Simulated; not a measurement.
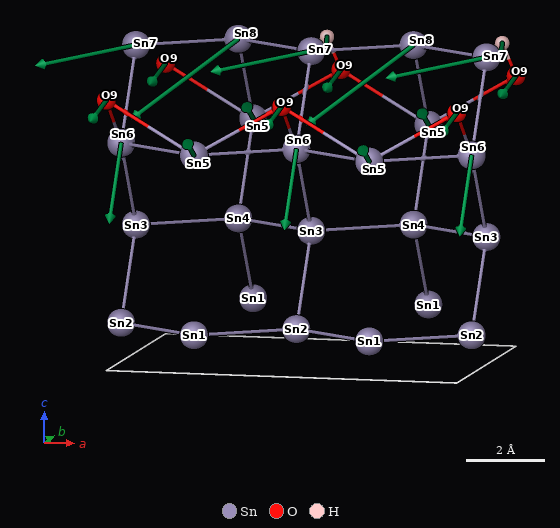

A constrained relaxation of a slab of composition Sn8HO (cut from the Fd-3m phase). The starting structure is drawn; green arrows show the displacements, at their true length.

The picture is a ball-and-stick view of the 2 × 1 repeat of the cell, outlined in the plane, without the vacuum, seen slightly off an axis.

Case: OH put at a hollow Sn-Sn-Sn site. The slab is the (1 1 0) face of Sn with OH on it. 4 atoms are held fixed.

All numbers below come from an electronic-structure code, DFT PBEsol, scalar-relativistic, plane waves, PAW.

Input
```yaml
crystal:
  lattice:
    - [4.6255804193, 0.0, 0.0]
    - [0.0, 6.5415585628, 0.0]
    - [0.0, 0.0, 26.8183706289]
  atoms:
    - { symbol: Sn, position: [0.5, 0.0, 0.3169469211] }
    - { symbol: Sn, position: [0.0, 0.25, 0.3169469211] }
    - { symbol: Sn, position: [0.0, 0.5, 0.4031859489] }
    - { symbol: Sn, position: [0.5, 0.75, 0.4031859489] }
    - { symbol: Sn, position: [0.5, -0.0008212286, 0.4910981159] }
    - { symbol: Sn, position: [0.0, 0.2508212286, 0.4910981159] }
    - { symbol: Sn, position: [0.0, 0.5006201612, 0.5770618884] }
    - { symbol: Sn, position: [0.5, 0.7493798388, 0.5770618884] }
    - { symbol: O, position: [0.0, -0.0002067204, 0.5412655302] }
    - { symbol: H, position: [-0.0648376327, -0.040667298, 0.5740788585] }
basis:
  ecutwfc: 420
kpoints:
  mp_grid: { grid: [6, 5, 1] }
hamiltonian:
  xc: pbesol
scf:
  occupations: { method: gaussian, width: 0.1 }
output:
  forces: true
  eigenvalues: true
  write_density: true
  write_potential: true
  elf: true
  volumetric_format: npy
relax:
  adjacent_minimum: "off"
  f_tol: 0.03
  max_steps: 70
  constraints: [{ sites: [0, 1, 2, 3] }]
efield:
  axis: 3
  dipole_correction: true
  ramp_width: 0.04
```

Launched with:
```bash
dft run input.yaml --threads 4 --pin off --max-ram 10240MiB --backend cpu --events-out ev --progress --plain --runs-dir out
```

Which element moves most?

Tin: up to 3.78 Å, against 1.75 Å for oxygen.

What did the optimiser do to the structure, and how much energy did it gain?

Sn8 moves most: 3.78 Å at 61° to the normal (−c side). By element the largest moves are Sn 3.78 Å, O 1.75 Å, H 1.47 Å. The lattice vectors keep their values. Near-neighbour distances that change, for instance: Sn3–Sn8 5.455 → 2.896 Å, Sn6–Sn7 2.826 → 4.701 Å, Sn5–Sn7 4.629 → 2.962 Å, Sn2–Sn6 4.670 → 3.043 Å. New bonds form, among them: Sn8–O9 (2.99 → 2.33 Å). Bond angles that change, for instance: Sn2–Sn3–Sn6 110.1° → 62.6°, Sn1–Sn4–Sn5 110.1° → 131.9°, Sn4–Sn3–Sn6 109.2° → 124.9°. The energy falls by 2.245 eV per cell of the calculation in 41 accepted moves (43 points after the start). Largest force component: 0.99 eV/Å at the start, 0.013 eV/Å at the end. The line search rejected the trial step at point 29 of the run, counted from 0. 1 step only repeated the SCF at the same geometry.

Limits of the set-up: the cell has an odd number of electrons but was run without spin polarisation; the periodic images lie only 4.6 Å apart, so the values are limited by the cell's size.

The PBEsol relaxation behind this (10 atoms in its input) took 21 min of wall time on 4 threads of Arm Neoverse V2, with a peak memory of 2.1 GiB. The host was shared with other jobs. The program was a development build.
